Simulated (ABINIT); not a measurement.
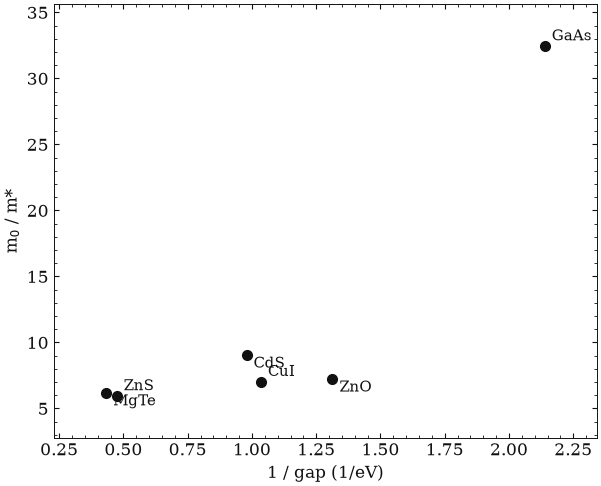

Inverse electron mass at the conduction-band bottom at Γ (harmonic mean of the principal masses, from density-functional perturbation theory in ABINIT) against the inverse direct gap on the same cell, functional and potentials, for wurtzite compounds. No spin polarisation, no spin-orbit coupling; potentials: PseudoDojo NC SR LDA v0.4.1 standard, PseudoDojo NC SR PBE v0.4.1 standard and PseudoDojo NC SR PBEsol v0.4.1 standard.

How does the electron mass follow the gap?

The two-band k·p rule m0/m* = 1 + Ep/Eg turns each pair into an energy Ep: GaAs 14.7, ZnO 4.7, CuI 5.8, CdS 8.2, ZnS 10.5 and MgTe 12.0 eV, with a median of 9.3 eV. Ep varies from compound to compound, so the gap fixes the mass only roughly.

| compound | functional | a (Å) | gap at Γ (eV) | m*/m0 |
| --- | --- | --- | --- | --- |
| GaAs | PBE | 3.994 | 0.467 | 0.031 |
| ZnO | PBEsol | 3.249 | 0.761 | 0.138 |
| CuI | PBEsol | 4.310 | 0.966 | 0.142 |
| CdS | LDA | 4.077 | 1.021 | 0.111 |
| ZnS | PBEsol | 3.811 | 2.110 | 0.168 |
| MgTe | LDA | 4.520 | 2.309 | 0.162 |

This Ep is only what the two-band rule gives at this level of theory; tabulated Kane energies are larger. An understated gap makes such a mass too light. Spin-orbit coupling is left out, which matters for I, Te and As. The usual form of GaAs is zincblende. ZnO: the k mesh is coarse, so the values aren't converged. The usual form of CuI is zincblende. The usual form of ZnS is zincblende, though both occur.

Time and hardware: 12 timed runs behind this (inputs of 4 atoms) took 33 s to 13 min of wall time each (median 4.6 min), on 1 to 4 threads or MPI ranks of various Arm Neoverse and Intel Xeon processors. Of these: LDA single point (2 runs), 2.4 to 3.1 min each on one thread; PBE single point, 2.8 min on one thread; PBEsol single point (3 runs), 33 s to 5.9 min each on 1 to 4 threads or MPI ranks. This isn't a like-for-like benchmark. The hosts were shared with other jobs.
